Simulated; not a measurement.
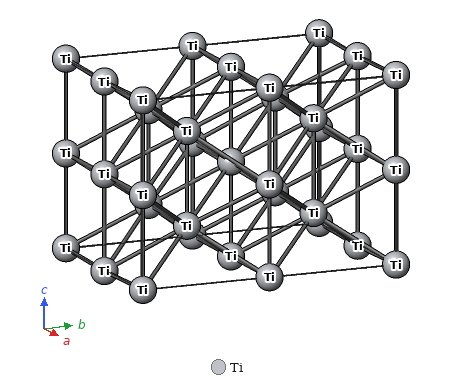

This ball-and-stick model is shown slightly off an axis. One conventional unit cell is framed, with atoms on its boundary repeated.

Ti, space group Imm2 (No. 44), a = 5.74 Å, b = 8.12 Å, c = 5.74 Å, α = 90.00°, β = 90.00°, γ = 90.00°.

Run with an electronic-structure code, DFT r2SCAN, scalar-relativistic, plane waves, PAW and these settings: a 500 eV plane-wave basis, k-points about 0.13 Å⁻¹ apart, Gaussian smearing of 0.15 eV, no spin polarisation.

> What is the electronic character?

No gap: in this calculation bands cross the Fermi level.

> What is the pressure at this volume?

The computed pressure is 4.4 GPa (compressed: it would expand).

Origin of the cell: a structure as deposited in the Crystallography Open Database. The cell was then strained or its atoms displaced on purpose. It went into a calculation with the program.

At this level of theory the run's own cell isn't at rest (compressed, at 4 GPa), so its distances can differ from those at equilibrium, the more so the softer the solid.

Time and hardware: the r2SCAN single point behind this (8 atoms in its input) took 96 s on 2 threads of Intel Xeon Platinum 8375C (Ice Lake), with a peak memory of 1.6 GiB. The host was shared with other jobs. The program was a development build.
